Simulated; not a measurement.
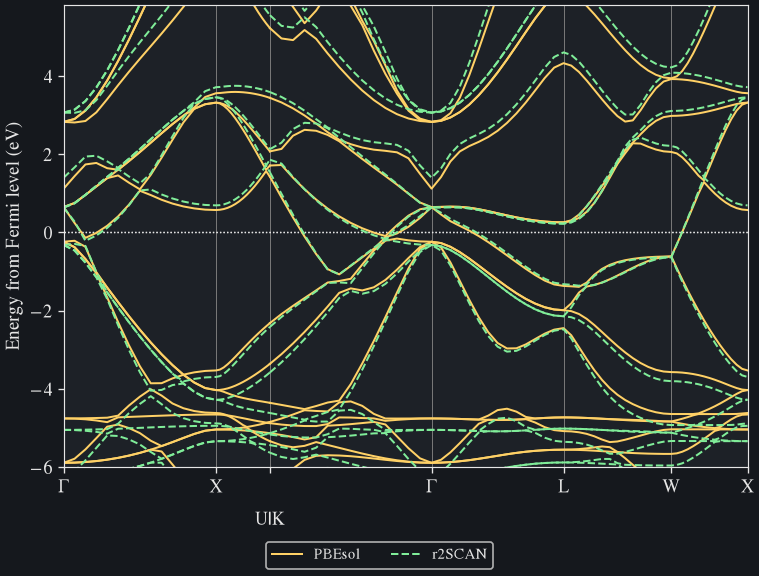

Band structures of Sb₂Au, space group Fm-3m (No. 225), 3 atoms in the cell, by two methods on the same cell. Each is counted from its own Fermi level.

Q: How do the methods compare?

A: Both give a metal. The 6 bands that come within 1 eV of the Fermi level differ by 0.12 eV on average and by 0.28 eV at most (at W).

Settings. PBEsol: DFT PBEsol, scalar-relativistic, plane waves, PAW, no spin polarisation, 10×10×10 k mesh, 420 eV cutoff, Gaussian smearing of 0.1 eV. r2SCAN: DFT r2SCAN, scalar-relativistic, plane waves, PAW, no spin polarisation, 10×10×10 k mesh, 500 eV cutoff.

Spin-orbit coupling is left out, which matters for Au.

Wall-clock times with 3 atoms in the input: PBEsol single point, 42 s; r2SCAN single point, 59 s. They ran on one thread of Arm Neoverse V1. This isn't a like-for-like benchmark. The hosts were shared, and the program was a development build.
